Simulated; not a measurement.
# Co₆O₅ (slab): what the fields show

The calculation's input:

```
crystal:
  lattice:
    - [2.9464519615, 0.0, 0.0]
    - [-1.4732259807, 2.5517022497, 0.0]
    - [0.0, 0.0, 27.0288397621]
  atoms:
    - { symbol: Co, position: [0.6666666667, 0.3333333333, 0.277481389], spin: 2.57 }
    - { symbol: O, position: [0.0, 0.0, 0.3219851112], spin: 0.32 }
    - { symbol: Co, position: [0.3333333333, 0.6666666667, 0.3664888334], spin: 2.57 }
    - { symbol: O, position: [0.6666666667, 0.3333333333, 0.4109925556], spin: 0.32 }
    - { symbol: Co, position: [0.0, 0.0, 0.4554962778], spin: 2.57 }
    - { symbol: O, position: [0.3333333333, 0.6666666667, 0.5], spin: 0.32 }
    - { symbol: Co, position: [0.6666666667, 0.3333333333, 0.5445037222], spin: 2.57 }
    - { symbol: O, position: [0.0, 0.0, 0.5890074444], spin: 0.32 }
    - { symbol: Co, position: [0.3333333333, 0.6666666667, 0.6335111666], spin: 2.57 }
    - { symbol: O, position: [0.6666666667, 0.3333333333, 0.6780148888], spin: 0.32 }
    - { symbol: Co, position: [0.0, 0.0, 0.722518611], spin: 2.57 }
basis:
  ecutwfc: 420
kpoints:
  mp_grid: { grid: [12, 12, 1] }
hamiltonian:
  xc: pbesol
scf:
  occupations: { method: gaussian, width: 0.1 }
output:
  forces: true
  stress: true
  eigenvalues: true
  populations: true
  write_density: true
  write_potential: true
  elf: true
  volumetric_format: npy
magnetization:
  spin_polarized: true
efield:
  axis: 3
  dipole_correction: true
  ramp_width: 0.04
```

Command:

```sh
dft run input.yaml --threads 1 --pin off --max-ram 2560MiB --backend cpu --events-out ev --progress --plain --runs-dir out
```

Changed on purpose from its base cell (repeats removed: -1); not relaxed (largest force 0.6 eV/Å); the SCF solution may not be the lowest one; the program warned that another magnetic order may lie lower; spin-polarised.

Method: DFT PBEsol, scalar-relativistic, plane waves, PAW.

Core electrons are frozen (PAW), and the valence fields are smoothed inside the atomic spheres.

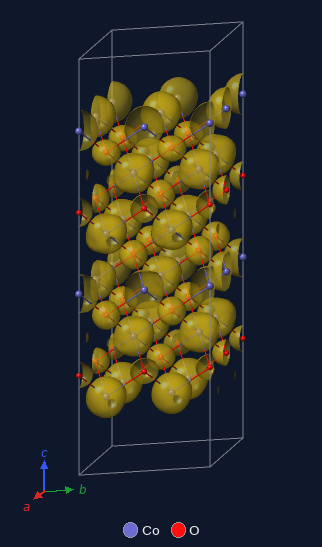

Figure 1. Isosurface of the spin density at +0.1 e/Å³ (yellow), seen slightly off an axis. Sticks mark near contacts.

Describe the spin distribution.

Answer. The largest spin moments sit on Co: +2.4 μB (×4) and +2.2 μB (×2) in one cell of 11 atoms, with smaller moments on O (up to +0.33 μB): parallel main moments (a ferromagnetic arrangement) in this solution. The cell of the calculation (11 atoms) carries 16.2 μB of net spin moment.

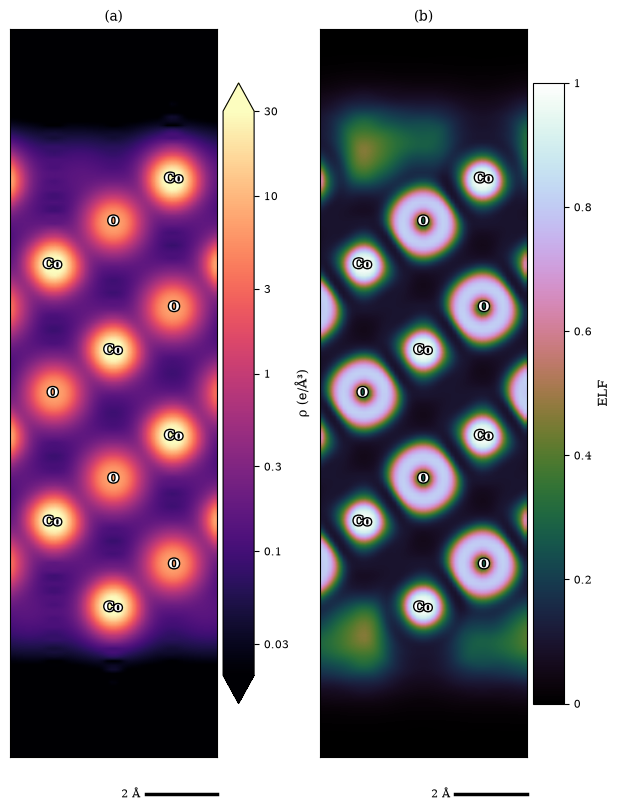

Figure 2. (a) valence pseudo-density; (b) ELF on the (110) plane of the calculation cell, a cut from vacuum to vacuum.

What do the fields say about this system?

Answer.
- The plane passes through Co and O nuclei.
- Co–O (2.08 Å): ρ at the midpoint is about 0.47 e/Å³; the ELF peaks at about 0.80 in the valence shell of O, 0.6 Å from its nucleus, and is about 0.15 at the midpoint: no localised pair shows between them.
- The density dies away to nearly zero in the vacuum.
- The features right at Co lie inside the PAW spheres, where the map follows smoothed inner orbitals and isn't to be read closely.

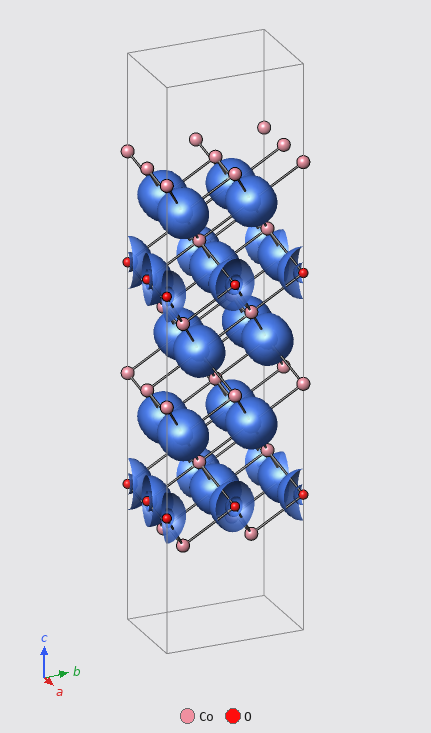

Figure 3. Isosurface of the ELF at 0.65 (blue), seen slightly off an axis. Only the valence region is drawn (cores and ρ < 0.01 e/Å³ removed). Sticks mark near contacts.

Describe the localisation domains.

Answer. The ELF exceeds this value in five regions wrapped around O (the valence shell of each), counted in one cell of 11 atoms. Counts are for one cell; the picture repeats the cell along the surface.

The PBEsol single point behind this (11 atoms in its input) took 92 s of wall time on one thread of Intel Xeon 6975P-C (Granite Rapids), with a peak memory of 0.87 GiB. The host was shared with other jobs. The program was a development build.
